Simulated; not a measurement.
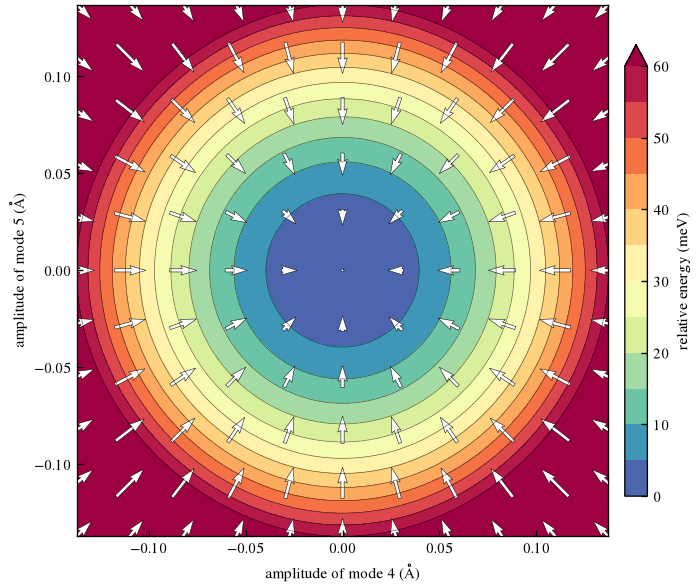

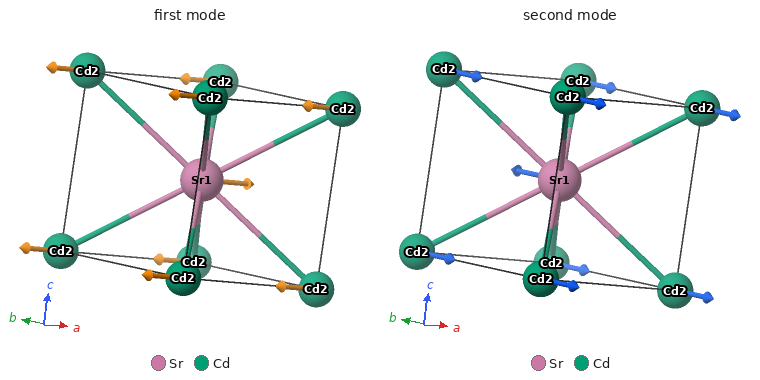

Energy landscape of SrCd (Pm-3m, No. 221; 2 atoms in the cell). The energy is mapped over two normal modes frozen in (zone-centre modes of the 2-atom cell of this scan). First axis: amplitude of mode 4 (105 cm⁻¹), largest displacement. Second axis: amplitude of mode 5 (105 cm⁻¹), largest displacement. Nothing is relaxed (the cell and all other modes fixed). The scan uses an 11 × 11 grid; 21 points were computed and 100 follow by symmetry. Points are written as (first, second). Energies: meV per cell, counted from the lowest grid point. These are results of an electronic-structure code, DFT PBEsol, scalar-relativistic, plane waves, PAW, not measurements. Settings: cutoff 420 eV, k-mesh 12×12×12, gaussian smearing 0.15 eV, no spin polarisation.

The picture shows filled contours, arrows along the force (downhill), their lengths compressed, one colour for all values above the top of the scale. Between grid points the surface is interpolated. The second picture is the structure at the lowest point

> What does the map say about the system?

The lowest grid point is at (0.000 Å, 0.000 Å). No other kind of well shows on this grid. The highest grid point, (−0.137 Å, −0.137 Å), lies 126 meV above the lowest.

Grid values (meV):

| second ↓, first → | −0.137 | −0.110 | −0.082 | −0.055 | −0.027 | 0.000 | 0.027 | 0.055 | 0.082 | 0.110 | 0.137 |
| --- | --- | --- | --- | --- | --- | --- | --- | --- | --- | --- | --- |
| 0.137 | 126 | 102 | 84 | 70 | 63 | 60 | 63 | 70 | 84 | 102 | 126 |
| 0.110 | 102 | 79 | 61 | 49 | 41 | 38 | 41 | 49 | 61 | 79 | 102 |
| 0.082 | 84 | 61 | 44 | 31 | 24 | 22 | 24 | 31 | 44 | 61 | 84 |
| 0.055 | 70 | 49 | 31 | 19 | 12 | 10 | 12 | 19 | 31 | 49 | 70 |
| 0.027 | 63 | 41 | 24 | 12 | 5 | 2 | 5 | 12 | 24 | 41 | 63 |
| 0.000 | 60 | 38 | 22 | 10 | 2 | 0 | 2 | 10 | 22 | 38 | 60 |
| −0.027 | 63 | 41 | 24 | 12 | 5 | 2 | 5 | 12 | 24 | 41 | 63 |
| −0.055 | 70 | 49 | 31 | 19 | 12 | 10 | 12 | 19 | 31 | 49 | 70 |
| −0.082 | 84 | 61 | 44 | 31 | 24 | 22 | 24 | 31 | 44 | 61 | 84 |
| −0.110 | 102 | 79 | 61 | 49 | 41 | 38 | 41 | 49 | 61 | 79 | 102 |
| −0.137 | 126 | 102 | 84 | 70 | 63 | 60 | 63 | 70 | 84 | 102 | 126 |

The input of one point:

```yaml
crystal:
  lattice:
    - [3.9797981076, 0.0, 0.0]
    - [0.0, 3.9797981076, 0.0]
    - [0.0, 0.0, 3.9797981076]
  atoms:
    - { symbol: Sr, position: [0.5, 0.5, 0.5] }
    - { symbol: Cd, position: [0.0, 0.0, 0.0] }
basis:
  ecutwfc: 420
kpoints:
  mp_grid: { grid: [12, 12, 12] }
hamiltonian:
  xc: pbesol
scf:
  occupations: { method: gaussian, width: 0.15 }
output:
  forces: true
  stress: true
  eigenvalues: true
```

The whole map (21 points run) took 8.2 min on 1 thread of Intel(R) Xeon(R) Platinum 8488C (Sapphire Rapids) (shared host).
